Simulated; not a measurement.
Run report: MnIr, single-point calculation (part 2 of 2)

MnIr (P4/mmm, 4 atoms in the cell); DFT, PBEsol, PAW with the program's default frozen-core files, scalar-relativistic; cutoff 420 eV, 10×10×10 k-mesh, Fermi–Dirac smearing of 0.03 eV, non-collinear spins. The structure derives from an entry of the Crystallography Open Database. It belongs to a series of runs on one base structure; here: moments marked - in +- held at 20 degrees to the others, PAW files.

Geometry of the input (Å; fractional positions):
```
2.7259  -2.7259  0.0000
2.7259  2.7259  0.0000
2.7259  0.0000  3.6430
Mn 0.7500  0.2500  0.5000
Mn 0.2500  0.7500  0.5000
Ir 0.0000  0.0000  0.0000
Ir 0.5000  0.5000  0.0000
```

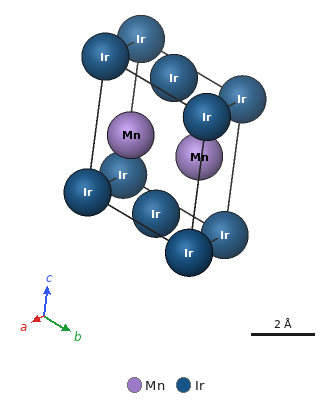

The structure as given in the input (spheres-only view of the reduced cell, seen slightly off an axis). An atom can appear more than once, as a periodic image.

Output, continued
```
SCF iter   1: F=-31334.046137 eV  HF=-31336.513661 eV  |F-HF|=2.47e0  |Δ(HF+E_count)|=         —  Δρ=6.81e-2  dr2=3.08e0  dr2_m=1.62e-1  ethr=3.10e-3  |M|=2.43e0 ∫|m|=2.98e0 μB  |m|>n=0.0e0 m-floor=0.0e0 τ_xc=1.1e-2 mc-row=0.0e0  β_m=0.30  ⟨swp⟩=4.1  Hψ=22528  notcnv=0  defer=4
preconditioner: auto → Kerker (q_TF=auto, 2.805 Å⁻¹)  [metal: Δε(μ)=0.002 eV  Ē_g=4.741 eV  σ=0.030 eV  W_gap=0.02  n_scr=14 (ndim 8)  ℏωp=28.5 eV  f_vac=0.000  D(μ)=3.98/eV (n_scr^D=36)]
spin=Noncollinear: Kerker preconditioning applied to the charge; magnetization (m_x, m_y, m_z) channels mix plain (no charge-response kernel on spin).
SCF iter   2: F=-31335.342945 eV  HF=-31336.057857 eV  |F-HF|=7.15e-1  |Δ(HF+E_count)|=   4.56e-1  Δρ=4.45e-2  dr2=9.84e-1  dr2_m=6.43e-2  ethr=3.10e-3  |M|=2.51e0 ∫|m|=3.07e0 μB  |m|>n=0.0e0 m-floor=0.0e0 τ_xc=1.0e-2 mc-row=0.0e0  β_m=0.50  ⟨swp⟩=2.0  Hψ=10203  notcnv=0  defer=262
SCF iter   3: F=-31334.713317 eV  HF=-31335.951695 eV  |F-HF|=1.24e0  |Δ(HF+E_count)|=   1.06e-1  Δρ=4.52e-2  dr2=1.32e0  dr2_m=1.58e-1  ethr=1.54e-3  |M|=2.55e0 ∫|m|=3.32e0 μB  |m|>n=0.0e0 m-floor=0.0e0 τ_xc=1.9e-2 mc-row=0.0e0  β_m=0.38  ⟨swp⟩=2.8  Hψ=13018  notcnv=0  defer=266
SCF iter   4: F=-31335.847705 eV  HF=-31335.851856 eV  |F-HF|=4.15e-3  |Δ(HF+E_count)|=   9.98e-2  Δρ=1.13e-2  dr2=3.21e-2  dr2_m=2.01e-2  ethr=1.54e-3  |M|=2.63e0 ∫|m|=3.31e0 μB  |m|>n=0.0e0 m-floor=0.0e0 τ_xc=1.7e-2 mc-row=0.0e0  β_m=0.66  ⟨swp⟩=2.1  Hψ=10209  notcnv=0  defer=272
SCF iter   5: F=-31335.860294 eV  HF=-31335.883370 eV  |F-HF|=2.31e-2  |Δ(HF+E_count)|=   3.15e-2  Δρ=1.95e-2  dr2=4.22e-2  dr2_m=6.57e-2  ethr=5.01e-5  |M|=2.71e0 ∫|m|=3.42e0 μB  |m|>n=0.0e0 m-floor=0.0e0 τ_xc=1.5e-2 mc-row=0.0e0  β_m=0.66  ⟨swp⟩=2.1  Hψ=12004  notcnv=0  defer=274
SCF iter   6: F=-31335.859416 eV  HF=-31335.878104 eV  |F-HF|=1.87e-2  |Δ(HF+E_count)|=   5.27e-3  Δρ=6.74e-3  dr2=2.22e-2  dr2_m=8.90e-3  ethr=5.01e-5  |M|=2.76e0 ∫|m|=3.55e0 μB  |m|>n=0.0e0 m-floor=0.0e0 τ_xc=2.3e-2 mc-row=0.0e0  β_m=0.83  ⟨swp⟩=2.1  Hψ=10590  notcnv=0  defer=278
SCF iter   7: F=-31335.865279 eV  HF=-31335.883143 eV  |F-HF|=1.79e-2  |Δ(HF+E_count)|=   5.04e-3  Δρ=5.26e-3  dr2=2.09e-2  dr2_m=2.54e-3  ethr=3.47e-5  |M|=2.93e0 ∫|m|=3.76e0 μB  |m|>n=0.0e0 m-floor=0.0e0 τ_xc=2.8e-2 mc-row=0.0e0  β_m=0.91  ⟨swp⟩=2.3  Hψ=11958  notcnv=0  defer=276
SCF iter   8: F=-31335.875868 eV  HF=-31335.883985 eV  |F-HF|=8.12e-3  |Δ(HF+E_count)|=   8.42e-4  Δρ=3.44e-3  dr2=8.40e-3  dr2_m=5.00e-4  ethr=3.26e-5  |M|=2.98e0 ∫|m|=3.81e0 μB  |m|>n=0.0e0 m-floor=0.0e0 τ_xc=2.9e-2 mc-row=0.0e0  β_m=0.96  ⟨swp⟩=2.1  Hψ=9718  notcnv=0  defer=272
SCF iter   9: F=-31335.884035 eV  HF=-31335.884110 eV  |F-HF|=7.41e-5  |Δ(HF+E_count)|=   1.25e-4  Δρ=8.61e-4  dr2=1.13e-4  dr2_m=9.75e-5  ethr=1.31e-5  |M|=3.04e0 ∫|m|=3.88e0 μB  |m|>n=0.0e0 m-floor=0.0e0 τ_xc=3.1e-2 mc-row=0.0e0  β_m=0.95  ⟨swp⟩=2.0  Hψ=10467  notcnv=0  defer=272
SCF iter  10: F=-31335.884075 eV  HF=-31335.884305 eV  |F-HF|=2.29e-4  |Δ(HF+E_count)|=   1.95e-4  Δρ=6.62e-4  dr2=2.40e-4  dr2_m=1.89e-5  ethr=1.76e-7  |M|=3.06e0 ∫|m|=3.91e0 μB  |m|>n=0.0e0 m-floor=0.0e0 τ_xc=3.1e-2 mc-row=0.0e0  β_m=0.98  ⟨swp⟩=2.0  Hψ=13884  notcnv=0  defer=268
SCF iter  11: F=-31335.884350 eV  HF=-31335.884356 eV  |F-HF|=5.89e-6  |Δ(HF+E_count)|=   5.12e-5  Δρ=1.34e-4  dr2=8.12e-6  dr2_m=2.52e-6  ethr=1.76e-7  |M|=3.08e0 ∫|m|=3.93e0 μB  |m|>n=0.0e0 m-floor=0.0e0 τ_xc=3.1e-2 mc-row=0.0e0  β_m=0.95  ⟨swp⟩=2.0  Hψ=11589  notcnv=0  defer=268
SCF iter  12: F=-31335.884319 eV  HF=-31335.884321 eV  |F-HF|=2.36e-6  |Δ(HF+E_count)|=   3.48e-5  Δρ=6.15e-5  dr2=2.65e-6  dr2_m=1.28e-7  ethr=1.27e-8  |M|=3.08e0 ∫|m|=3.93e0 μB  |m|>n=0.0e0 m-floor=0.0e0 τ_xc=3.1e-2 mc-row=0.0e0  β_m=0.98  ⟨swp⟩=2.0  Hψ=10462  notcnv=0  defer=268
SCF iter  13: F=-31335.884323 eV  HF=-31335.884323 eV  |F-HF|=3.05e-8  |Δ(HF+E_count)|=   2.13e-6  Δρ=3.18e-5  dr2=1.20e-8  dr2_m=1.31e-7  ethr=1.56e-10  |M|=3.08e0 ∫|m|=3.93e0 μB  |m|>n=0.0e0 m-floor=0.0e0 τ_xc=3.1e-2 mc-row=0.0e0  β_m=0.99  ⟨swp⟩=2.1  Hψ=21345  notcnv=0
SCF iter  14: F=-31335.884303 eV  HF=-31335.884303 eV  |F-HF|=4.18e-8  |Δ(HF+E_count)|=   2.02e-5  Δρ=4.11e-5  dr2=2.61e-9  dr2_m=2.24e-7  ethr=1.87e-11  |M|=3.08e0 ∫|m|=3.93e0 μB  |m|>n=0.0e0 m-floor=0.0e0 τ_xc=3.1e-2 mc-row=0.0e0  β_m=0.68  ⟨swp⟩=3.0  Hψ=20581  notcnv=0
SCF iter  15: F=-31335.884310 eV  HF=-31335.884310 eV  |F-HF|=1.36e-9  |Δ(HF+E_count)|=   6.87e-6  Δρ=1.25e-5  dr2=3.14e-9  dr2_m=2.15e-8  ethr=4.08e-12  |M|=3.08e0 ∫|m|=3.93e0 μB  |m|>n=0.0e0 m-floor=0.0e0 τ_xc=3.1e-2 mc-row=0.0e0  ⟨swp⟩=3.0  Hψ=19693  notcnv=0
Constraint outer step 1 at iter 15: max|Δm| = 4.07e-2 μB  λ_eff = 1.000 eV/μB²  [c0 t0: gradient δμ = -8.134e-2 eV/μB]
Mixer restart at iter 15: flushing history
SCF iter  16: F=-31335.923144 eV  HF=-31335.900528 eV  |F-HF|=2.26e-2  |Δ(HF+E_count)|=         —  Δρ=2.95e-2  dr2=8.36e-5  dr2_m=1.12e-1  ethr=4.08e-12  |M|=3.11e0 ∫|m|=3.90e0 μB  |m|>n=0.0e0 m-floor=0.0e0 τ_xc=2.3e-2 mc-row=0.0e0  β_m=0.68  ⟨swp⟩=6.1  Hψ=31462  notcnv=0  defer=269
SCF iter  17: F=-31336.023958 eV  HF=-31335.936837 eV  |F-HF|=8.71e-2  |Δ(HF+E_count)|=   3.63e-2  Δρ=5.85e-2  dr2=7.10e-4  dr2_m=4.44e-1  ethr=1.31e-7  |M|=3.01e0 ∫|m|=4.01e0 μB  |m|>n=0.0e0 m-floor=0.0e0 τ_xc=3.9e-2 mc-row=0.0e0  β_m=0.06  ⟨swp⟩=4.2  Hψ=20405  notcnv=0  defer=271  recentre
SCF iter  18: F=-31335.916838 eV  HF=-31335.897580 eV  |F-HF|=1.93e-2  |Δ(HF+E_count)|=   3.93e-2  Δρ=2.72e-2  dr2=8.50e-5  dr2_m=9.57e-2  ethr=1.31e-7  |M|=3.11e0 ∫|m|=3.90e0 μB  |m|>n=0.0e0 m-floor=0.0e0 τ_xc=2.3e-2 mc-row=0.0e0  β_m=0.11  ⟨swp⟩=3.5  Hψ=19713  notcnv=0  defer=271
SCF iter  19: F=-31335.906199 eV  HF=-31335.892527 eV  |F-HF|=1.37e-2  |Δ(HF+E_count)|=   5.05e-3  Δρ=2.29e-2  dr2=5.24e-5  dr2_m=6.78e-2  ethr=1.31e-7  |M|=3.10e0 ∫|m|=3.90e0 μB  |m|>n=0.0e0 m-floor=0.0e0 τ_xc=2.4e-2 mc-row=0.0e0  β_m=0.06  ⟨swp⟩=2.0  Hψ=11480  notcnv=0  defer=271
SCF iter  20: F=-31335.897426 eV  HF=-31335.888671 eV  |F-HF|=8.76e-3  |Δ(HF+E_count)|=   3.86e-3  Δρ=1.91e-2  dr2=7.95e-4  dr2_m=4.70e-2  ethr=8.19e-8  |M|=3.10e0 ∫|m|=3.90e0 μB  |m|>n=0.0e0 m-floor=0.0e0 τ_xc=2.5e-2 mc-row=0.0e0  β_m=0.58  ⟨swp⟩=2.0  Hψ=11161  notcnv=0  defer=271
SCF iter  21: F=-31335.878287 eV  HF=-31335.878079 eV  |F-HF|=2.09e-4  |Δ(HF+E_count)|=   1.06e-2  Δρ=2.43e-3  dr2=3.54e-6  dr2_m=7.67e-4  ethr=8.19e-8  |M|=3.08e0 ∫|m|=3.91e0 μB  |m|>n=0.0e0 m-floor=0.0e0 τ_xc=2.9e-2 mc-row=0.0e0  β_m=0.83  ⟨swp⟩=3.0  Hψ=14854  notcnv=0  defer=271
SCF iter  22: F=-31335.877774 eV  HF=-31335.877868 eV  |F-HF|=9.34e-5  |Δ(HF+E_count)|=   2.11e-4  Δρ=1.66e-3  dr2=2.01e-4  dr2_m=3.65e-4  ethr=5.54e-9  |M|=3.08e0 ∫|m|=3.91e0 μB  |m|>n=0.0e0 m-floor=0.0e0 τ_xc=2.8e-2 mc-row=0.0e0  β_m=0.92  ⟨swp⟩=2.2  Hψ=13993  notcnv=0  defer=273
SCF iter  23: F=-31335.877253 eV  HF=-31335.877275 eV  |F-HF|=2.11e-5  |Δ(HF+E_count)|=   5.93e-4  Δρ=4.70e-4  dr2=2.97e-5  dr2_m=4.70e-5  ethr=5.54e-9  |M|=3.06e0 ∫|m|=3.89e0 μB  |m|>n=0.0e0 m-floor=0.0e0 τ_xc=2.7e-2 mc-row=0.0e0  β_m=0.96  ⟨swp⟩=3.0  Hψ=16578  notcnv=0  defer=273
SCF iter  24: F=-31335.877090 eV  HF=-31335.877061 eV  |F-HF|=2.95e-5  |Δ(HF+E_count)|=   2.14e-4  Δρ=1.15e-3  dr2=1.10e-5  dr2_m=1.81e-4  ethr=5.54e-9  |M|=3.05e0 ∫|m|=3.88e0 μB  |m|>n=0.0e0 m-floor=0.0e0 τ_xc=2.7e-2 mc-row=0.0e0  β_m=0.98  ⟨swp⟩=2.7  Hψ=14069  notcnv=0  defer=275  recentre
SCF iter  25: F=-31335.877382 eV  HF=-31335.877387 eV  |F-HF|=4.95e-6  |Δ(HF+E_count)|=   3.26e-4  Δρ=3.47e-4  dr2=7.41e-6  dr2_m=1.63e-5  ethr=5.54e-9  |M|=3.04e0 ∫|m|=3.87e0 μB  |m|>n=0.0e0 m-floor=0.0e0 τ_xc=2.7e-2 mc-row=0.0e0  β_m=0.85  ⟨swp⟩=2.0  Hψ=13924  notcnv=0  defer=275
SCF iter  26: F=-31335.877369 eV  HF=-31335.877368 eV  |F-HF|=1.73e-6  |Δ(HF+E_count)|=   1.91e-5  Δρ=2.71e-4  dr2=1.85e-8  dr2_m=9.43e-6  ethr=1.56e-10  |M|=3.04e0 ∫|m|=3.87e0 μB  |m|>n=0.0e0 m-floor=0.0e0 τ_xc=2.7e-2 mc-row=0.0e0  β_m=0.93  ⟨swp⟩=2.2  Hψ=26929  notcnv=0
SCF iter  27: F=-31335.877320 eV  HF=-31335.877320 eV  |F-HF|=4.15e-8  |Δ(HF+E_count)|=   4.74e-5  Δρ=4.32e-5  dr2=8.97e-9  dr2_m=2.47e-7  ethr=2.89e-11  |M|=3.04e0 ∫|m|=3.87e0 μB  |m|>n=0.0e0 m-floor=0.0e0 τ_xc=2.7e-2 mc-row=0.0e0  β_m=0.94  ⟨swp⟩=3.0  Hψ=21008  notcnv=0
SCF iter  28: F=-31335.877312 eV  HF=-31335.877312 eV  |F-HF|=3.78e-9  |Δ(HF+E_count)|=   8.72e-6  Δρ=2.87e-6  dr2=4.05e-9  dr2_m=5.75e-10  ethr=1.40e-11  |M|=3.04e0 ∫|m|=3.87e0 μB  |m|>n=0.0e0 m-floor=0.0e0 τ_xc=2.7e-2 mc-row=0.0e0  ⟨swp⟩=3.0  Hψ=20688  notcnv=0
SCF 1 converged in 28 iterations: F = -31335.877312 eV  dr2 = 4.05e-9
  greatest PAW one-centre occupation: 1.000 electrons in one spin orbital (limit 2), on the Mn atom at site 1 (counted from 0), in its partial waves of l = 0
SCF converged after 28 iterations
Stability not checked: this state was not tested for a lower state beside it, because a magnetisation constraint still acts at the end of the SCF (magnetization_constraint; see scf.lower_state_search)
Magnetization: |M| = 3.0401 μB,  M = (+0.5279, +0.0000, +2.9939) μB
Absolute magnetization: 3.8808 μB (∫|m|, with the PAW one-centre terms)
  site 0: m = (+0.0053, -0.0000, +1.6844) μB, |m| = 1.6844 μB  (R = 1.09 Å)
  site 1: m = (+0.5711, +0.0000, +1.5846) μB, |m| = 1.6844 μB  (R = 1.09 Å)
  site 2: m = (-0.0246, +0.0000, -0.1393) μB, |m| = 0.1415 μB  (R = 1.09 Å)
  site 3: m = (-0.0246, -0.0000, -0.1393) μB, |m| = 0.1415 μB  (R = 1.09 Å)
--- Magnetisation constraints (ε_frz = 1.0e-4 eV) ---
  site  kind           target                            achieved (μB)             |Δ|max (μB)  g (eV/μB)                     λ_eff  esc  ok   flags
  0     per_site_axis  ê (+0.000, +0.000, +1.000) ≥0.00  (+0.005, +0.000, +1.684)  5.31e-3      (-7.1e-2, +1.1e-44, +0.0e0)   1.000  0    yes
  1     per_site_axis  ê (+0.342, +0.000, +0.940) ≥0.00  (+0.571, -0.000, +1.585)  4.99e-3      (+6.6e-2, -1.1e-44, -2.4e-2)  1.000  0    yes
Free energy (F): -31335.877312 eV
Harris-Foulkes:  -31335.877312 eV  (|F-HF|=3.78e-9)
Internal energy: -31335.863828 eV  (E = F + TS)
E sigma→0 (E₀):  -31335.870570 eV
Entropy (-TS):   -0.013483 eV (-3.371 meV/atom)
Fermi energy:    20.993749 eV
--- Per-component energies (eV) ---
  E_band       = -605.595168
  E_kinetic    = 1850.064161
  E_local      = -5647.566251  (includes V_loc(G=0)·N_el)
  E_nonlocal   = 632.994033
  E_hartree    = 2252.622827
  E_xc         = -758.305615
  E_vxc        = -889.024665  (∫ρ·V_xc dr)
  E_paw        = -20713.583965  (= ΣΔE_a)
  E_vpaw       = -1057.311044  (= ΣTr[D̂ρ^β])
  E_aug_tail   = 0.000070  (compensation charges beyond the density's cutoff)
  E_constr_dc  = -0.000751  (∫m·b dr)
  E_ewald      = -8952.958959
  E_core_change = 0.869870  (= ΣΔE_core)
  E_smearing   = -0.013483  (= −TS)
  E_closure    = 0.000001  (closes the sum)
  E_penalty    = -0.000808  (constraint; not in F)
  Σ components = -31335.877312   (vs F -31335.877312, Δ=0.00e0)
settings of this run that can trade accuracy for cost: output.eigenvalues: false. Do not mix this run's numbers with those of runs without the same settings; the input reference describes each key
```

File v_z.tsv
```
# z_ang	v_es[eV]	v_tot[eV]	b_x[eV]	b_y[eV]	b_z[eV]
# format = dft-planar-average/11
# xc	pbesol
# density_cutoff_ev	1680
# datasets	Mn=:simpson_from_first_knot:soft:shift=-858434	Ir=:simpson_from_first_knot:soft:shift=-882491
# lattice	2.725896641	-2.725896641	0.000000000
# lattice	2.725896641	2.725896641	0.000000000
# lattice	2.725896641	0.000000000	3.643000000
# sites	4
# site	25	4.088844962	-1.362948321	1.821500000
# site	25	4.088844962	1.362948321	1.821500000
# site	77	0.000000000	0.000000000	0.000000000
# site	77	2.725896641	0.000000000	0.000000000
0.000000	5.844670e-1	-1.583727e1	3.718415e-3	1.466538e-51	2.108818e-2
0.142186	1.041362e0	-1.527425e1	4.823433e-3	8.762562e-52	2.735505e-2
0.284371	2.365701e0	-1.362739e1	7.617103e-3	-1.796509e-51	4.319874e-2
0.426557	4.434005e0	-1.102579e1	1.037077e-2	1.545364e-51	5.881559e-2
0.568743	7.062974e0	-7.696131e0	1.135230e-2	-2.383124e-51	6.438208e-2
0.710928	1.001024e1	-3.966306e0	9.363784e-3	-4.010980e-51	5.310466e-2
0.853114	1.293837e1	-2.714834e-1	2.790468e-3	-1.972493e-51	1.582553e-2
0.995300	1.541034e1	2.860751e0	-7.595384e-3	5.499516e-53	-4.307556e-2
1.137485	1.691376e1	4.819845e0	-1.722277e-2	-3.996315e-52	-9.767520e-2
1.279671	1.704230e1	5.129841e0	-2.267587e-2	-2.566441e-52	-1.286013e-1
1.421857	1.592448e1	3.935002e0	-2.404851e-2	-1.066677e-51	-1.363859e-1
1.564042	1.408515e1	1.835649e0	-2.338364e-2	-1.189729e-51	-1.326152e-1
1.706228	1.202868e1	-5.786036e-1	-2.431581e-2	-6.379438e-52	-1.379018e-1
1.848413	1.014404e1	-2.844909e0	-2.963334e-2	-3.489328e-52	-1.680590e-1
1.990599	8.688424e0	-4.643206e0	-3.828819e-2	-1.723182e-52	-2.171431e-1
2.132785	7.786894e0	-5.783486e0	-4.643883e-2	1.731431e-51	-2.633677e-1
2.274970	7.483521e0	-6.171706e0	-4.982576e-2	8.395928e-52	-2.825759e-1
2.417156	7.786894e0	-5.783486e0	-4.643883e-2	2.977071e-51	-2.633677e-1
2.559342	8.688424e0	-4.643206e0	-3.828819e-2	2.346460e-52	-2.171431e-1
2.701527	1.014404e1	-2.844909e0	-2.963334e-2	-1.803841e-51	-1.680590e-1
2.843713	1.202868e1	-5.786036e-1	-2.431581e-2	-9.385840e-52	-1.379018e-1
2.985899	1.408515e1	1.835649e0	-2.338364e-2	-1.437207e-51	-1.326152e-1
3.128084	1.592448e1	3.935002e0	-2.404851e-2	-8.395928e-52	-1.363859e-1
3.270270	1.704230e1	5.129841e0	-2.267587e-2	-3.959651e-52	-1.286013e-1
3.412456	1.691376e1	4.819845e0	-1.722277e-2	1.730514e-51	-9.767520e-2
3.554641	1.541034e1	2.860751e0	-7.595384e-3	1.569195e-51	-4.307556e-2
3.696827	1.293837e1	-2.714834e-1	2.790468e-3	-2.408788e-51	1.582553e-2
3.839013	1.001024e1	-3.966306e0	9.363784e-3	-3.411533e-51	5.310466e-2
3.981198	7.062974e0	-7.696131e0	1.135230e-2	-2.243802e-51	6.438208e-2
4.123384	4.434005e0	-1.102579e1	1.037077e-2	1.659021e-51	5.881559e-2
4.265570	2.365701e0	-1.362739e1	7.617103e-3	-8.725899e-52	4.319874e-2
4.407755	1.041362e0	-1.527425e1	4.823433e-3	-7.479342e-52	2.735505e-2
```

Results in brief

- outcome: converged
- space group (tolerance 0.01 Å): P4/mmm (123)
- electrons treated: 64
- free energy: −31335.8773 eV
- Fermi energy: 20.994 eV
- net moment of the cell: 3.04 μB
- integrated absolute moment: 3.88 μB
- hardware: 2 threads of Arm Neoverse N1, 24 GiB of memory available, shared host
- wall time: 4.6 min (CPU time 9.1 min)
- peak memory: 0.88 GiB
